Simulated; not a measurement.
The cell of Na2HgO2 (I4/mmm). Origin of the cell: coordinates from a relaxation with DFT PBE, scalar-relativistic, plane waves, PAW.

```
CELL_PARAMETERS angstrom
3.46917 0.00000 0.00000
0.00000 3.46917 0.00000
0.00000 0.00000 13.43628
ATOMIC_POSITIONS crystal
Na 0.00000 0.00000 0.32372
Na 0.50000 0.50000 0.17628
Hg 0.00000 0.00000 0.00000
O 0.00000 0.00000 0.14831
O 0.50000 0.50000 0.35169
Na 0.50000 0.50000 0.82372
Na 0.00000 0.00000 0.67628
Hg 0.50000 0.50000 0.50000
O 0.50000 0.50000 0.64831
O 0.00000 0.00000 0.85169
```

Bond valence s = exp((R0 − d)/b), R0 fitted to published crystal structures with b = 0.37 Å; R0 in Å: Na+–O 1.774; Hg2+–O 1.939.

**Calculate the bond-valence sums (anions within 5 Å).**

```json
{"site": "Na1", "x, y, z": "0.000, 0.000, 0.324", "formal valence": "+1", "bond-valence sum": "0.80", "difference": "-0.20"}
{"site": "Hg1", "x, y, z": "0.000, 0.000, 0.000", "formal valence": "+2", "bond-valence sum": "1.76", "difference": "-0.24"}
{"site": "O1", "x, y, z": "0.000, 0.000, 0.148", "formal valence": "−2", "bond-valence sum": "1.68", "difference": "-0.32"}
```

The global instability index (root mean square of the differences over all atoms) is 0.26 v.u.: above 0.2, which by the usual rule of thumb marks a strained structure, or a parameter that doesn't suit the bond. Cells relaxed with PBE tend to have slightly long bonds, which would lower such sums; a cell held at other lengths needn't follow.

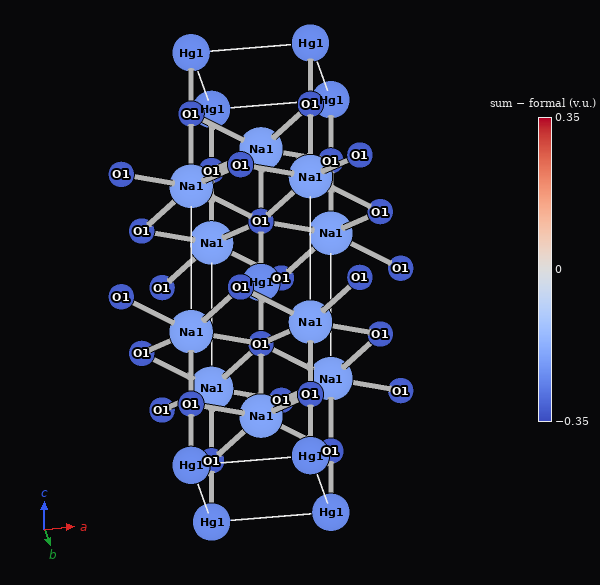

Atoms coloured by sum less the size of the formal valence, view from a free direction.

Timing: the PBE cell relaxation behind this (5 atoms in its input) took 72 s of wall time on one thread of AMD EPYC 9R45 (Zen 5). Command: `dft run input.yaml --threads 1 --pin off --max-ram 2560MiB --backend cpu --events-out ev --progress --plain --runs-dir out`. The host was shared with other jobs. The program was a development build.
